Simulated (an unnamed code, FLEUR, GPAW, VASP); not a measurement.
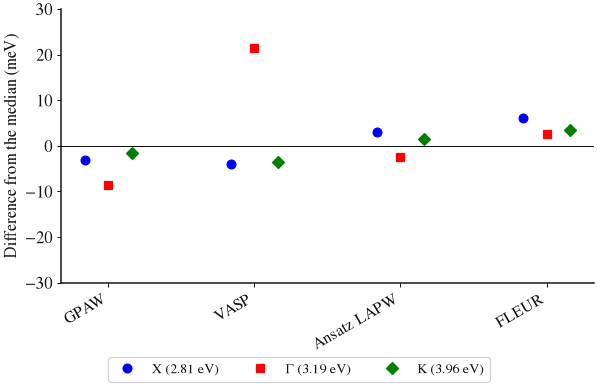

Lowest conduction level at each named k point, counted from the valence-band top at Γ, for antifluorite-type Li2Se, space group Fm-3m, 3 atoms in the primitive cell; cubic a = 6.005 Å. Four programs ran LDA (no spin polarisation, no spin-orbit coupling) on the same cell and 8×8×8 k mesh. The plot shows each result less the median of the plane-wave and all-electron runs, which the legend gives.

Q: What spread should one expect between these programs?

A: The plane-wave and all-electron programs (GPAW, VASP, FLEUR and unnamed-code LAPW) agree within 31 meV at these points; their potentials differ as well, also in the shells treated as valence.

```
    program          kind  valence electrons  X (eV)  Γ (eV)  K (eV)
       GPAW   plane waves                  8   2.807   3.182   3.958
       VASP   plane waves                 12   2.806   3.212   3.956
unnamed-code LAPW  all-electron                  –   2.813   3.188   3.961
      FLEUR  all-electron                  –   2.816   3.193   3.963
```

Settings. the program's PAW data sets (release 1.2.1) made for this functional, 800 eV cutoff, Fermi-Dirac smearing of 0.05 eV (GPAW). VASP PAW LDA potentials, release 54 (Se, Li_sv), 520 eV cutoff, Gaussian smearing of 0.05 eV (VASP 6.6.1). all-electron LAPW, Fermi-Dirac smearing of 0.05 eV (unnamed code). all-electron, Fermi-Dirac smearing of 0.05 eV (FLEUR).

Spin-orbit coupling is left out, which matters for Se. LDA, GGA and most meta-GGA functionals understate gaps.

Run times:

|  | GPAW | VASP | FLEUR | unnamed code |
| --- | --- | --- | --- | --- |
| wall time | – | – | – | 2.9 s |
| run on | 1 thread | 1 core | 4 cores (one MPI rank each) | 2 threads |
| processor | Arm Neoverse V2 | Intel Xeon Platinum 8259CL (Skylake/Cascade Lake) | Intel Xeon Platinum 8488C (Sapphire Rapids) | Arm Neoverse N1 |
| launch command | `OMP_NUM_THREADS=1 python run.py` | `python run.py` | `inpgen -f crystal.txt -profile fastHighL; mpirun -n 4 fleur_MPI -pe_per_kpt 1; mpirun -n 4 fleur_MPI -pe_per_kpt 1 (bands)` | `dft run input.yaml --threads 2 --pin off --max-ram 8192MiB --backend cpu --events-out ev --progress --plain --runs-dir out` |

Each run was timed once on a host shared with other jobs, which can slow it. A time includes anything else that the run computed. The unnamed code was a development build.
